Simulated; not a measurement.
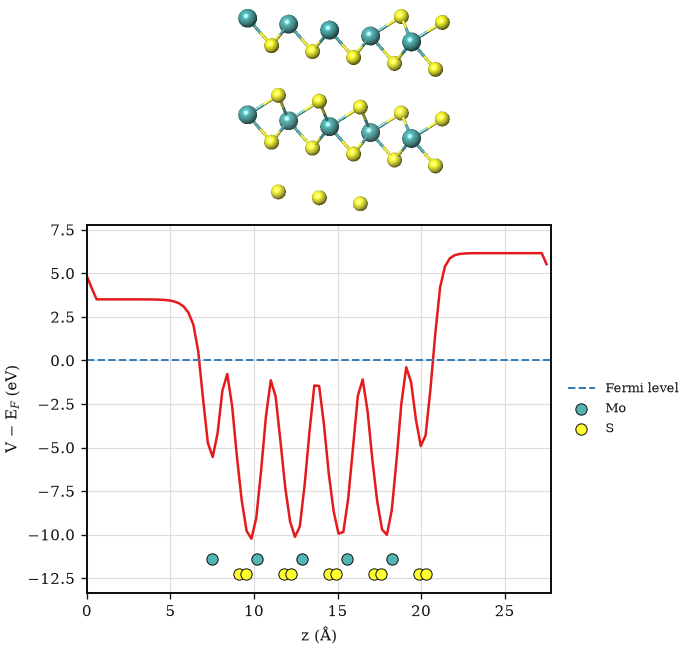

Plane-averaged electrostatic potential energy of an electron across the slab; circles at the bottom mark the heights of the atoms. The structure is drawn too. System: a (101) slab cut from MoS₂ (R3m), unrelaxed, ended by S above and Mo below, 15 atoms in the cell. Computed with an electronic-structure code: DFT PBEsol, scalar-relativistic, plane waves, PAW, no spin polarisation, 9×4×1 k mesh, 420 eV cutoff, Gaussian smearing of 0.05 eV.

The work function is 6.16 eV at the right face and 3.51 eV at the left. The vacuum level is 2.65 eV higher at the right than at the left, so the slab carries a dipole along its normal; the ramp in the vacuum, at or near the edge of the plot, is the dipole correction that keeps each side flat. The outermost atoms are 12.8 Å apart, which leaves 15.0 Å of vacuum in a cell 27.8 Å high.

The atoms aren't at rest in this cell (largest force 3.3 eV/Å), so the relaxed material can differ.

Timing: the PBEsol single point behind this (15 atoms in its input) took 81 s on 2 threads of Arm Neoverse V2, with a peak memory of 1.2 GiB. The host was shared with other jobs. The program was a development build.
